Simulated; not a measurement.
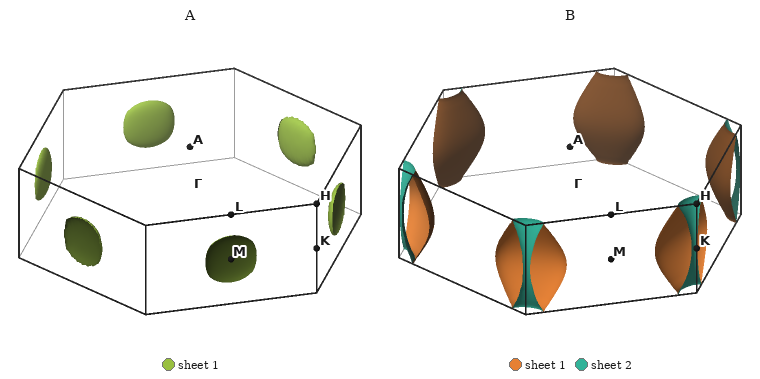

Constant-energy surfaces of BN (space group P6_3/mmc, No. 194) near its two band edges (0.20 eV into the valence band, 0.10 eV into the conduction band), in unknown order.

Level of theory: DFT PBE, scalar-relativistic, plane waves, PAW; levels and slopes on a dense k mesh at the converged density. No spin polarisation. The levels come from a k mesh of 36×36×12 points. The geometry was not relaxed (residual pressure 5 GPa).

Masses come from a second pass at points close to the extrema; at the energies drawn a band may no longer be parabolic.

Q: Which panel shows the holes and which the electrons?

A: B shows the valence band (holes), A the conduction band (electrons).

Q: Describe the extrema and the gap.

A: Valence band (extrema up to 0.20 eV from the edge): six equivalent maxima on the K–Γ line, principal masses 0.55, 3.07 and 6.69 mₑ; two equivalent maxima at H, 0.05 eV below the edge, two bands meeting there. Band 8 forms the valence edge; band 7 begins 0.05 eV lower (at H). The surfaces also take in K, where this band lies 0.13 eV below its edge.
Conduction band (extrema up to 0.10 eV from the edge): three equivalent minima at M, principal masses 0.26, 2.33 and 3.06 mₑ. Band 9 forms the conduction edge.
The gap is indirect, 4.25 eV at this level of theory, which underestimates gaps and can reorder valleys that lie close. Another valley lies within 0.05 eV of an edge.

Where one band's surface lies inside another's, the outer one hides all or part of it.

Time for the whole run: 21 s on 1 thread of Intel(R) Xeon(R) Platinum 8259CL CPU @ 2.50GHz (Skylake/Cascade Lake), on a shared host, peak memory 0.51 GiB.
